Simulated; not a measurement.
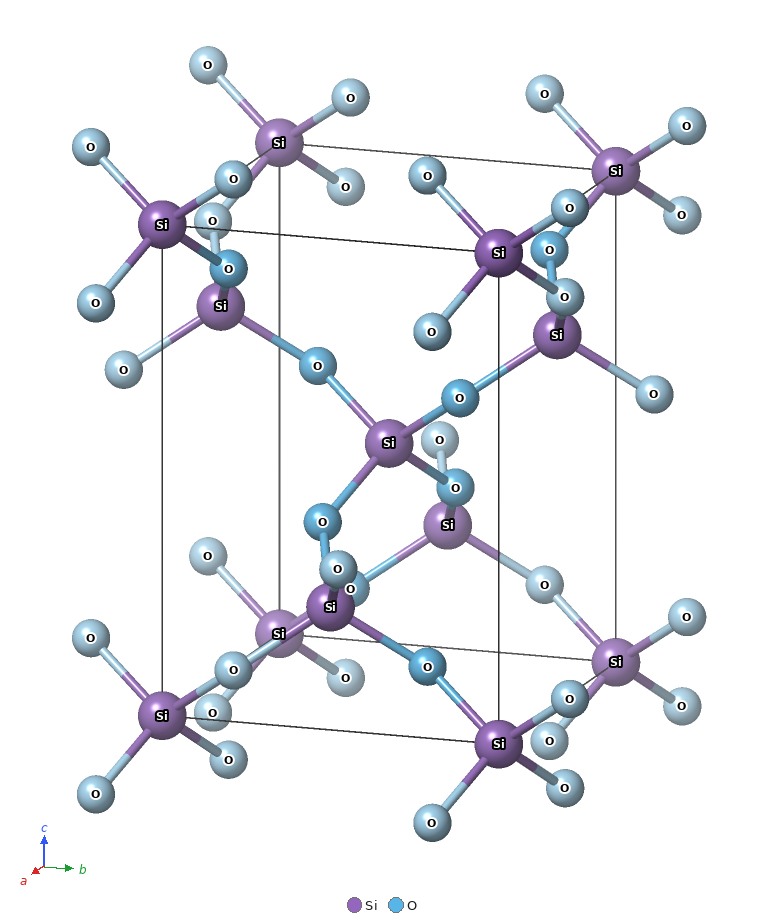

View slightly off an axis, drawn as a ball-and-stick model. The box is the conventional unit cell; atoms on or close to its faces, edges and corners are drawn wherever they repeat. Atoms of adjacent cells appear where they bond to atoms in the box, in fainter colours.

SiO2, space group I-42d (No. 122), a = 4.944 Å, b = 4.944 Å, c = 7.025 Å, α = 90.00°, β = 90.00°, γ = 90.00°. Its origin is a structure as deposited in the Crystallography Open Database. The cell was then strained or its atoms displaced on purpose. It was the input of a calculation with the program.

This one geometry was computed with an electronic-structure code (DFT, plane waves, PAW) at three levels of theory: r2SCAN, HSE06 and PBE. It was relaxed with r2SCAN and then strained.

**Which level gives the highest pressure at this volume, and what does that say about its equilibrium volume?**

Highest: PBE (6.3 GPa), which points to the largest equilibrium volume. Lowest, with the smallest volume: r2SCAN (1.6 GPa) and HSE06 (1.6 GPa). Levels within 0.5 GPa of each other can't be told apart.

**How does the band gap change with the level of theory?**

PBE: a gap of 6.10 eV, direct; r2SCAN: a gap of 6.74 eV, direct; HSE06: a gap of 7.90 eV, direct.

**Collect the results in a table.**

| level | cutoff (eV) | k-mesh of the run's cell | gap (eV) | pressure (GPa) |
| --- | --- | --- | --- | --- |
| r2SCAN | 500 | 8×8×8 | 6.74 | 1.6 |
| HSE06 | 420 | 4×4×4 | 7.90 | 1.6 |
| PBE | 420 | 8×8×8 | 6.10 | 6.3 |

Gaps are taken on the k-mesh or band path of each run.

Wall times with 6 atoms in the input: PBE single point, 5.2 s; r2SCAN single point, 8.9 s; HSE06 single point, 47 s. They ran on 4 threads of Intel Xeon Platinum 8259CL (Skylake/Cascade Lake). Launch command: `dft run input.yaml --threads 4 --pin off --max-ram 5529MiB --backend cpu --events-out ev --progress --plain --runs-dir out`. The times give a sense of scale, and aren't a controlled comparison. The hosts were shared, and the program was a development build.
